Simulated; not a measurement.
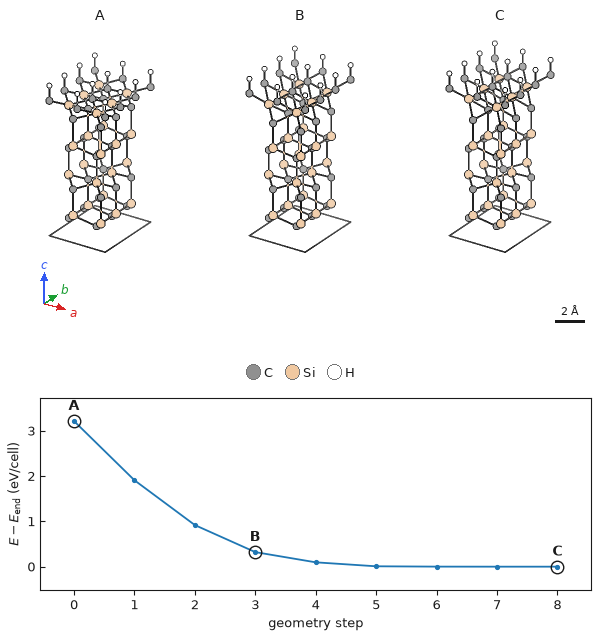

Frames of a constrained relaxation of a slab of composition Si4HC5 (cut from the P6_3mc phase), marked on the history of the run. Style: ball-and-stick. Shown: the 2 × 3 repeat of the cell, outlined in the plane, without the vacuum, slightly off an axis.

Case: CH put at a hollow Si-C site. The slab is the (0 0 1) face of SiC with CH on it. 4 atoms are held fixed.

The calculation used an electronic-structure code, DFT r2SCAN, scalar-relativistic, plane waves, PAW. Set-up: plane-wave cutoff 500 eV; k-point mesh 9 × 9 × 1; occupations gaussian; smearing width 0.05 eV; collinear spin; dipole correction; atoms relaxed in a fixed cell; force threshold 0.03 eV/Å; at most 70 steps.

Describe the path.

The largest moves, 0.88 Å, are those of C and H atoms. By element the largest moves are C 0.88 Å, H 0.88 Å, Si 0.45 Å. The cell stays as it was. Among the contacts that change: C–C 2.123 → 2.770 Å, Si–Si 3.087 → 3.449 Å, C–Si 1.863 → 2.085 Å, C–Si 1.874 → 2.054 Å. Among the angles between lasting bonds that change: Si–C–Si 111.3° → 95.0°, C–Si–C 111.3° → 95.0°, C–Si–C 69.2° → 84.0°. After 8 geometry steps the energy has fallen by 3.216 eV per cell of the calculation. The largest force component left free by the constraints goes from 5.4 to 0.014 eV/Å. From step 0 to 3: a C atom moves most (0.53 Å), energy −2.894 eV per cell of the calculation. From step 3 to 8: Si and H atoms move most (0.39 Å), energy −0.322 eV per cell of the calculation.

| step | E − E(0), meV/atom | largest force component, eV/Å |
| --- | --- | --- |
| 0 | 0.00 | 5.4478 |
| 1 | -130.71 | 4.0243 |
| 2 | -229.74 | 3.2866 |
| 3 | -289.45 | 1.2363 |
| 4 | -312.00 | 0.7411 |
| 5 | -320.76 | 0.2233 |
| 6 | -321.49 | 0.1701 |
| 7 | -321.60 | 0.0334 |
| 8 | -321.60 | 0.0136 |

Limits of the set-up: the periodic images lie only 3.1 Å apart, so the values are limited by the cell's size.

The r2SCAN relaxation behind this (10 atoms in its input) needed 5.3 min of wall time on 2 threads of Intel Xeon Platinum 8488C (Sapphire Rapids), with a peak memory of 1.1 GiB. Command: `dft run input.yaml --threads 2 --pin off --max-ram 5120MiB --backend cpu --events-out ev --progress --plain --runs-dir out`. The host was shared with other jobs. The program was a development build.
